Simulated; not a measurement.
**Run report: Ge, geometry relaxation (part 3 of 3)**

Ge (slab, 9 atoms in the cell); DFT PBEsol, scalar-relativistic, plane waves, PAW, no spin polarisation; cutoff 420 eV, 7×5×1 k-mesh, Gaussian smearing of 0.1 eV. The structure derives from an entry of the Crystallography Open Database. The input holds or restrains some coordinates. It belongs to a series of runs on one base structure; here: Ge put at a top Ge site.

Geometry of the input (Å; fractional positions):
```
4.0134  0.0000  0.0000
0.0000  5.6758  0.0000
0.0000  0.0000  25.0201
Ge 0.5000  0.0000  0.3397
Ge 0.0000  0.2500  0.3397
Ge 0.0000  0.5000  0.4199
Ge 0.5000  0.7500  0.4199
Ge 0.5000  -0.0012  0.5025
Ge 0.0000  0.2512  0.5025
Ge 0.0000  0.5028  0.5819
Ge 0.5000  0.7472  0.5819
Ge 0.0000  0.5028  0.6778
```

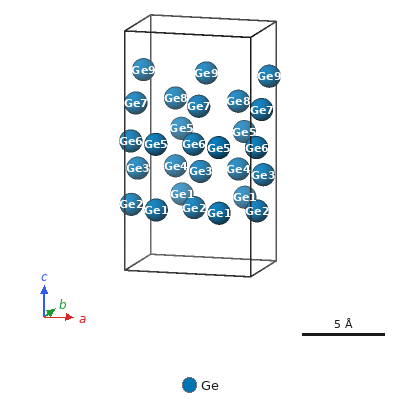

Fig. 1: The geometry at step 8 of the log (spheres-only view of the 2 × 1 repeat of the cell, with the vacuum cut short, seen slightly off an axis; atoms are numbered from 1 in the order of the input).

### What the program printed, continued
```
  k-point 2: bands = ["-24.6539", "-24.6371", "-24.6355", "-24.6341", "-24.6271", "-24.6119", "-24.6117", "-24.6071", "-24.6067", "-24.5928", "-24.5654", "-24.5618", "-24.5502", "-24.5467", "-24.5453", "-24.5389", "-24.5378", "-24.5208", "-24.5091", "-24.4995", "-24.4888", "-24.4471", "-24.4328", "-24.4310", "-24.4212", "-24.4180", "-24.4100", "-24.3981", "-24.3823", "-24.3737", "-24.3703", "-24.3650", "-24.3504", "-24.3452", "-24.3340", "-24.3195", "-24.3102", "-24.2923", "-24.2624", "-24.2462", "-24.2159", "-24.1636", "-24.1590", "-24.1520", "-24.0875", "-11.5016", "-10.9960", "-10.7172", "-10.2247", "-7.8593", "-6.7763", "-5.9895", "-5.2280", "-4.1622", "-2.2727", "-1.8915", "-1.8179", "-1.5291", "-1.2167", "-1.1849", "-0.9234", "-0.3207", "-0.2174", "0.1069", "0.4360", "1.0615", "1.8900", "1.9747", "2.0269", "2.3883", "2.9434", "3.7348", "4.0502", "4.1963", "4.6308", "4.7405"]
  k-point 11: bands = ["-24.6569", "-24.6466", "-24.6429", "-24.6276", "-24.6259", "-24.6156", "-24.6087", "-24.5968", "-24.5912", "-24.5781", "-24.5709", "-24.5540", "-24.5463", "-24.5355", "-24.5317", "-24.5204", "-24.5136", "-24.5083", "-24.5006", "-24.4924", "-24.4736", "-24.4587", "-24.4552", "-24.4477", "-24.4405", "-24.4347", "-24.4109", "-24.4076", "-24.3996", "-24.3918", "-24.3846", "-24.3592", "-24.3502", "-24.3341", "-24.3320", "-24.3198", "-24.3154", "-24.2726", "-24.2642", "-24.2509", "-24.2251", "-24.1812", "-24.1704", "-24.1146", "-24.0917", "-10.2396", "-9.8838", "-9.5629", "-8.9869", "-8.2775", "-7.6157", "-7.2882", "-6.9477", "-6.3682", "-3.6206", "-3.3475", "-2.9522", "-2.7328", "-2.2387", "-1.8450", "-1.6854", "-1.3884", "-0.3928", "-0.0764", "1.3500", "1.8024", "2.0795", "2.5802", "3.1837", "3.4793", "3.8210", "4.1967", "4.2567", "4.5682", "4.8623", "5.2175"]
--- Relaxed structure (15 steps of the walk, 15 accepted, 0 SCFs on fresh bases) ---
  F+E_penalty+E_count = -38277.52973270 eV   max|allowed force component| = 7.783e-3 eV/Å
  atoms:
    - { symbol: Ge, position: [0.5, 0.0, 0.3397274826000001] }
    - { symbol: Ge, position: [0.0, 0.24999999999999997, 0.3397274826000001] }
    - { symbol: Ge, position: [0.0, 0.49999999999999994, 0.4199305348] }
    - { symbol: Ge, position: [0.5, 0.75, 0.4199305348] }
    - { symbol: Ge, position: [0.5, -0.0026031555935358062, 0.5003137173307035] }
    - { symbol: Ge, position: [0.0, 0.25323881503620765, 0.5027196828580922] }
    - { symbol: Ge, position: [0.0, 0.4246124656166265, 0.5959554839185227] }
    - { symbol: Ge, position: [0.5, 0.735942382145157, 0.5793478208390767] }
    - { symbol: Ge, position: [0.0, 0.8467867942348171, 0.640545012538795] }
```

### Trajectory as extended XYZ (Å, eV, eV/Å), 15 frames, from step=1 to step=15
```
9
Lattice="4.0134 0.0000 0.0000 0.0000 5.6758 0.0000 0.0000 0.0000 25.0201" Properties=species:S:1:pos:R:3:forces:R:3 step=1 energy=-38276.44594
Ge    2.0067    0.0000    8.5000    0.0000   0.1288   0.0450
Ge    0.0000    1.4189    8.5000    0.0000  -0.1734  -0.0304
Ge    0.0000    2.8379   10.5067    0.0000  -0.3099   0.1596
Ge    2.0067    4.2568   10.5067    0.0000   0.1970   0.0574
Ge    2.0067   -0.0067   12.5716    0.0000   0.2693  -0.0481
Ge    0.0000    1.4256   12.5716    0.0000  -0.0972  -0.2845
Ge    0.0000    2.8537   14.5596    0.0000  -0.3687  -0.2730
Ge    2.0067    4.2410   14.5596    0.0000   0.0842   0.4662
Ge    0.0000    2.8537   16.9596    0.0000   0.2705  -0.0925
9
Lattice="4.0134 0.0000 0.0000 0.0000 5.6758 0.0000 0.0000 0.0000 25.0201" Properties=species:S:1:pos:R:3:forces:R:3 step=2 energy=-38276.59915
Ge    2.0067    0.0000    8.5000    0.0000   0.1333   0.0352
Ge    0.0000    1.4189    8.5000    0.0000  -0.1897  -0.0171
Ge    0.0000    2.8379   10.5067    0.0000  -0.2265  -0.0369
Ge    2.0067    4.2568   10.5067    0.0000   0.2071   0.1134
Ge    2.0067   -0.0172   12.5873    0.0000   0.0335  -0.0395
Ge    0.0000    1.3869   12.5060    0.0000  -0.0055  -0.0291
Ge    0.0000    2.8327   14.4753    0.0000  -0.4204  -0.2670
Ge    2.0067    4.2508   14.6273    0.0000   0.0605   0.5270
Ge    0.0000    3.0285   16.8710    0.0000   0.4075  -0.2858
9
Lattice="4.0134 0.0000 0.0000 0.0000 5.6758 0.0000 0.0000 0.0000 25.0201" Properties=species:S:1:pos:R:3:forces:R:3 step=3 energy=-38276.77587
Ge    2.0067    0.0000    8.5000    0.0000   0.1235   0.0191
Ge    0.0000    1.4189    8.5000    0.0000  -0.1769   0.0039
Ge    0.0000    2.8379   10.5067    0.0000  -0.2343  -0.1126
Ge    2.0067    4.2568   10.5067    0.0000   0.2100   0.1634
Ge    2.0067   -0.0510   12.6144    0.0000  -0.0436   0.0062
Ge    0.0000    1.3504   12.4768    0.0000  -0.0123  -0.0091
Ge    0.0000    2.8078   14.4157    0.0000  -0.5030  -0.2115
Ge    2.0067    4.2443   14.7112    0.0000   0.1554   0.4837
Ge    0.0000    3.2012   16.7808    0.0000   0.4810  -0.3428
9
Lattice="4.0134 0.0000 0.0000 0.0000 5.6758 0.0000 0.0000 0.0000 25.0201" Properties=species:S:1:pos:R:3:forces:R:3 step=4 energy=-38276.94288
Ge    2.0067    0.0000    8.5000    0.0000   0.1089   0.0066
Ge    0.0000    1.4189    8.5000    0.0000  -0.1510   0.0113
Ge    0.0000    2.8379   10.5067    0.0000  -0.2481  -0.1555
Ge    2.0067    4.2568   10.5067    0.0000   0.1968   0.1986
Ge    2.0067   -0.0850   12.6387    0.0000  -0.0781   0.0530
Ge    0.0000    1.3161   12.4544    0.0000  -0.0177  -0.0408
Ge    0.0000    2.7776   14.3733    0.0000  -0.5174  -0.0712
Ge    2.0067    4.2432   14.7841    0.0000   0.2529   0.2945
Ge    0.0000    3.3748   16.6924    0.0000   0.4535  -0.2965
9
Lattice="4.0134 0.0000 0.0000 0.0000 5.6758 0.0000 0.0000 0.0000 25.0201" Properties=species:S:1:pos:R:3:forces:R:3 step=5 energy=-38277.09613
Ge    2.0067    0.0000    8.5000    0.0000   0.0853   0.0243
Ge    0.0000    1.4189    8.5000    0.0000  -0.1191  -0.0066
Ge    0.0000    2.8379   10.5067    0.0000  -0.2438  -0.1962
Ge    2.0067    4.2568   10.5067    0.0000   0.1879   0.2173
Ge    2.0067   -0.1157   12.6591    0.0000  -0.1328   0.0346
Ge    0.0000    1.2849   12.4285    0.0000  -0.0608  -0.0990
Ge    0.0000    2.6797   14.3742    0.0000  -0.1515   0.3137
Ge    2.0067    4.2710   14.8476    0.0000   0.0814   0.0207
Ge    0.0000    3.5534   16.6131    0.0000   0.3540  -0.3096
9
Lattice="4.0134 0.0000 0.0000 0.0000 5.6758 0.0000 0.0000 0.0000 25.0201" Properties=species:S:1:pos:R:3:forces:R:3 step=6 energy=-38277.20496
Ge    2.0067    0.0000    8.5000    0.0000   0.0829   0.0343
Ge    0.0000    1.4189    8.5000    0.0000  -0.1110  -0.0151
Ge    0.0000    2.8379   10.5067    0.0000  -0.2627  -0.1824
Ge    2.0067    4.2568   10.5067    0.0000   0.1707   0.1847
Ge    2.0067   -0.1408   12.6591    0.0000  -0.0264  -0.0057
Ge    0.0000    1.2738   12.4250    0.0000  -0.0580  -0.0163
Ge    0.0000    2.5935   14.4398    0.0000  -0.1533   0.2577
Ge    2.0067    4.2766   14.8435    0.0000   0.0683  -0.1125
Ge    0.0000    3.7393   16.5538    0.0000   0.2900  -0.1456
9
Lattice="4.0134 0.0000 0.0000 0.0000 5.6758 0.0000 0.0000 0.0000 25.0201" Properties=species:S:1:pos:R:3:forces:R:3 step=7 energy=-38277.30159
Ge    2.0067    0.0000    8.5000    0.0000   0.1034   0.0460
Ge    0.0000    1.4189    8.5000    0.0000  -0.1260  -0.0125
Ge    0.0000    2.8379   10.5067    0.0000  -0.2841  -0.1310
Ge    2.0067    4.2568   10.5067    0.0000   0.1678   0.1313
Ge    2.0067   -0.1331   12.6368    0.0000  -0.0345  -0.0600
Ge    0.0000    1.2788   12.4385    0.0000   0.0435   0.0096
Ge    0.0000    2.4952   14.5386    0.0000   0.0254   0.3015
Ge    2.0067    4.2824   14.7893    0.0000  -0.1062  -0.0117
Ge    0.0000    3.9287   16.5065    0.0000   0.2110  -0.2734
9
Lattice="4.0134 0.0000 0.0000 0.0000 5.6758 0.0000 0.0000 0.0000 25.0201" Properties=species:S:1:pos:R:3:forces:R:3 step=8 energy=-38277.38306
Ge    2.0067    0.0000    8.5000    0.0000   0.1302   0.0497
Ge    0.0000    1.4189    8.5000    0.0000  -0.1396  -0.0060
Ge    0.0000    2.8379   10.5067    0.0000  -0.3046  -0.0817
Ge    2.0067    4.2568   10.5067    0.0000   0.1861   0.0768
Ge    2.0067   -0.1252   12.6149    0.0000   0.0347  -0.0138
Ge    0.0000    1.3091   12.4702    0.0000  -0.0367   0.0304
Ge    0.0000    2.4361   14.6408    0.0000  -0.1186   0.1344
Ge    2.0067    4.2420   14.7379    0.0000   0.0289  -0.1635
Ge    0.0000    4.1065   16.4252    0.0000   0.2198  -0.0258
9
Lattice="4.0134 0.0000 0.0000 0.0000 5.6758 0.0000 0.0000 0.0000 25.0201" Properties=species:S:1:pos:R:3:forces:R:3 step=9 energy=-38277.44280
Ge    2.0067    0.0000    8.5000    0.0000   0.1606   0.0367
Ge    0.0000    1.4189    8.5000    0.0000  -0.1573   0.0131
Ge    0.0000    2.8379   10.5067    0.0000  -0.3401  -0.0107
Ge    2.0067    4.2568   10.5067    0.0000   0.1818  -0.0040
Ge    2.0067   -0.0971   12.5792    0.0000   0.0013  -0.0438
Ge    0.0000    1.3291   12.4992    0.0000   0.0946   0.0045
Ge    0.0000    2.3662   14.7425    0.0000   0.1611   0.1866
Ge    2.0067    4.2286   14.6505    0.0000  -0.1677   0.1373
Ge    0.0000    4.2883   16.3572    0.0000   0.0659  -0.3196
9
Lattice="4.0134 0.0000 0.0000 0.0000 5.6758 0.0000 0.0000 0.0000 25.0201" Properties=species:S:1:pos:R:3:forces:R:3 step=10 energy=-38277.49092
Ge    2.0067    0.0000    8.5000    0.0000   0.1811   0.0225
Ge    0.0000    1.4189    8.5000    0.0000  -0.1640   0.0252
Ge    0.0000    2.8379   10.5067    0.0000  -0.3329   0.0228
Ge    2.0067    4.2568   10.5067    0.0000   0.2226  -0.0076
Ge    2.0067   -0.0715   12.5630    0.0000  -0.0337  -0.0333
Ge    0.0000    1.3657   12.5314    0.0000   0.0408  -0.0033
Ge    0.0000    2.3576   14.8131    0.0000   0.0027   0.0854
Ge    2.0067    4.1884   14.5971    0.0000  -0.0266  -0.0306
Ge    0.0000    4.4465   16.2416    0.0000   0.1108  -0.0800
9
Lattice="4.0134 0.0000 0.0000 0.0000 5.6758 0.0000 0.0000 0.0000 25.0201" Properties=species:S:1:pos:R:3:forces:R:3 step=11 energy=-38277.51245
Ge    2.0067    0.0000    8.5000    0.0000   0.1840  -0.0084
Ge    0.0000    1.4189    8.5000    0.0000  -0.1677   0.0347
Ge    0.0000    2.8379   10.5067    0.0000  -0.2845   0.0077
Ge    2.0067    4.2568   10.5067    0.0000   0.2278  -0.0420
Ge    2.0067   -0.0450   12.5407    0.0000  -0.0267  -0.0061
Ge    0.0000    1.3920   12.5387    0.0000   0.0496   0.0023
Ge    0.0000    2.4011   14.8279    0.0000   0.0095   0.1513
Ge    2.0067    4.2106   14.5664    0.0000  -0.0176  -0.1002
Ge    0.0000    4.6267   16.1548    0.0000   0.0256  -0.0392
9
Lattice="4.0134 0.0000 0.0000 0.0000 5.6758 0.0000 0.0000 0.0000 25.0201" Properties=species:S:1:pos:R:3:forces:R:3 step=12 energy=-38277.52423
Ge    2.0067    0.0000    8.5000    0.0000   0.1854  -0.0002
Ge    0.0000    1.4189    8.5000    0.0000  -0.1735   0.0512
Ge    0.0000    2.8379   10.5067    0.0000  -0.2678   0.0251
Ge    2.0067    4.2568   10.5067    0.0000   0.2713  -0.0825
Ge    2.0067   -0.0091   12.5154    0.0000  -0.0142  -0.0391
Ge    0.0000    1.4444   12.5771    0.0000  -0.0226   0.0690
Ge    0.0000    2.3616   14.9384    0.0000   0.1585  -0.0758
Ge    2.0067    4.1649   14.4797    0.0000  -0.0812   0.1651
Ge    0.0000    4.7780   16.0350    0.0000  -0.0557  -0.1128
9
Lattice="4.0134 0.0000 0.0000 0.0000 5.6758 0.0000 0.0000 0.0000 25.0201" Properties=species:S:1:pos:R:3:forces:R:3 step=13 energy=-38277.52935
Ge    2.0067    0.0000    8.5000    0.0000   0.1854  -0.0177
Ge    0.0000    1.4189    8.5000    0.0000  -0.1659   0.0517
Ge    0.0000    2.8379   10.5067    0.0000  -0.2708   0.0399
Ge    2.0067    4.2568   10.5067    0.0000   0.2621  -0.0803
Ge    2.0067   -0.0083   12.5137    0.0000  -0.0096   0.0051
Ge    0.0000    1.4412   12.5793    0.0000   0.0023  -0.0056
Ge    0.0000    2.4163   14.9077    0.0000  -0.0079   0.0000
Ge    2.0067    4.1908   14.4960    0.0000  -0.0186  -0.0022
Ge    0.0000    4.7898   16.0369    0.0000   0.0226   0.0086
9
Lattice="4.0134 0.0000 0.0000 0.0000 5.6758 0.0000 0.0000 0.0000 25.0201" Properties=species:S:1:pos:R:3:forces:R:3 step=14 energy=-38277.52937
Ge    2.0067    0.0000    8.5000    0.0000   0.1857  -0.0172
Ge    0.0000    1.4189    8.5000    0.0000  -0.1657   0.0513
Ge    0.0000    2.8379   10.5067    0.0000  -0.2709   0.0400
Ge    2.0067    4.2568   10.5067    0.0000   0.2618  -0.0804
Ge    2.0067   -0.0083   12.5137    0.0000  -0.0094   0.0050
Ge    0.0000    1.4412   12.5793    0.0000   0.0024  -0.0056
Ge    0.0000    2.4163   14.9077    0.0000  -0.0079   0.0003
Ge    2.0067    4.1908   14.4960    0.0000  -0.0184  -0.0019
Ge    0.0000    4.7898   16.0369    0.0000   0.0223   0.0084
9
Lattice="4.0134 0.0000 0.0000 0.0000 5.6758 0.0000 0.0000 0.0000 25.0201" Properties=species:S:1:pos:R:3:forces:R:3 step=15 energy=-38277.52973
Ge    2.0067    0.0000    8.5000    0.0000   0.1820  -0.0186
Ge    0.0000    1.4189    8.5000    0.0000  -0.1665   0.0525
Ge    0.0000    2.8379   10.5067    0.0000  -0.2771   0.0416
Ge    2.0067    4.2568   10.5067    0.0000   0.2580  -0.0818
Ge    2.0067   -0.0148   12.5179    0.0000   0.0030  -0.0043
Ge    0.0000    1.4373   12.5781    0.0000   0.0018   0.0071
Ge    0.0000    2.4100   14.9108    0.0000   0.0009  -0.0009
Ge    2.0067    4.1770   14.4953    0.0000  -0.0078  -0.0015
Ge    0.0000    4.8062   16.0265    0.0000   0.0058   0.0059
```

### Summary

- outcome: converged under the restraints of the input
- electrons treated: 126
- free energy: −38277.5297 eV
- work function, top face: 4.52 eV
- work function, bottom face: 4.75 eV
- Fermi energy: −0.064 eV
- gap on the k-point mesh: none (metallic)
- final volume: 569.93 Å³
- work function (upper face): 4.52 eV
- largest force (length of the vector) at the end, held atoms and coordinates included: 0.280 eV/Å
- hardware: 2 threads of Arm Neoverse V2, 24 GiB of memory available, shared host
- wall time: 7.5 min (CPU time 15 min)
- peak memory: 1 GiB
